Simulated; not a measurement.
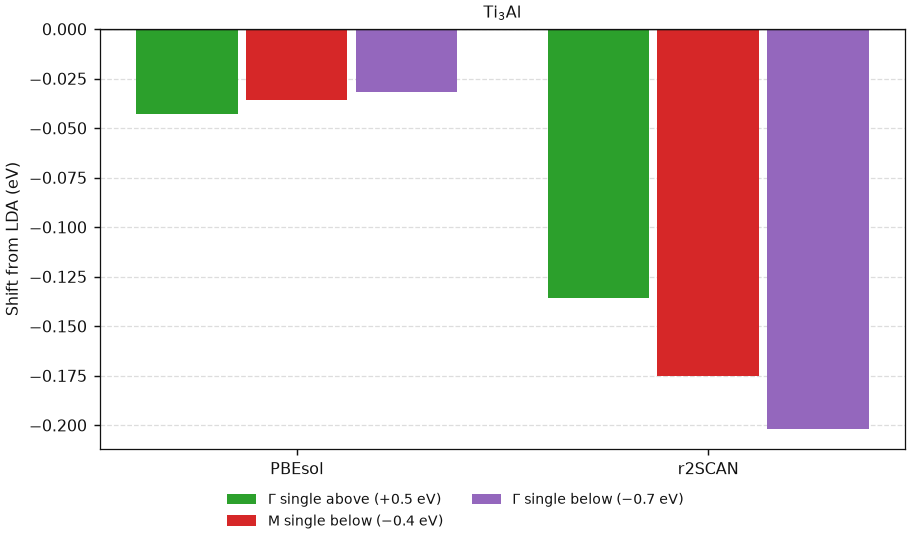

Levels near the Fermi level of Ti₃Al, space group P-6m2 (No. 187), 4 atoms in the cell (a = 2.928 Å, c = 9.226 Å (hexagonal axes)), a metal, by three methods on one cell, as shifts from LDA. Each level is counted from the Fermi level of its run and named by k point, degeneracy (spin aside) and side; the legend gives its LDA energy. The cell is at −7 GPa in LDA.

> Which method departs most from LDA, and how?

r2SCAN: it moves Γ single above by −0.14 eV, M single below by −0.18 eV and Γ single below by −0.20 eV. At these levels the other method stays within 0.04 eV of LDA.

| method | Γ single above (eV) | M single below (eV) | Γ single below (eV) |
| --- | --- | --- | --- |
| LDA | 0.51 | −0.36 | −0.73 |
| PBEsol | 0.47 | −0.40 | −0.76 |
| r2SCAN | 0.38 | −0.54 | −0.93 |

Settings. LDA: all-electron LAPW, 10×10×3 k mesh, Fermi-Dirac smearing of 0.05 eV. PBEsol: all-electron LAPW, 10×10×3 k mesh, Fermi-Dirac smearing of 0.05 eV. r2SCAN: all-electron LAPW, 10×10×3 k mesh, Fermi-Dirac smearing of 0.05 eV. No run carries moments or holds spin-orbit coupling.

The k mesh is thin for a metal, so its Fermi level is uncertain. The cell comes from a database of computed structures, and whether it is the stable form of this composition wasn't checked. The Fermi levels are those of this mesh and smearing.

Wall times with 4 atoms in the input: LDA single point, 11 s; r2SCAN single point, 12 s; PBEsol single point, 16 s. They ran on 2 threads of Arm Neoverse V2. Launch command: `dft run input.yaml --threads 2 --pin off --max-ram 8192MiB --backend cpu --events-out ev --progress --plain --runs-dir out`. The times give a sense of scale, and aren't a controlled comparison. The hosts were shared, and the program was a development build.
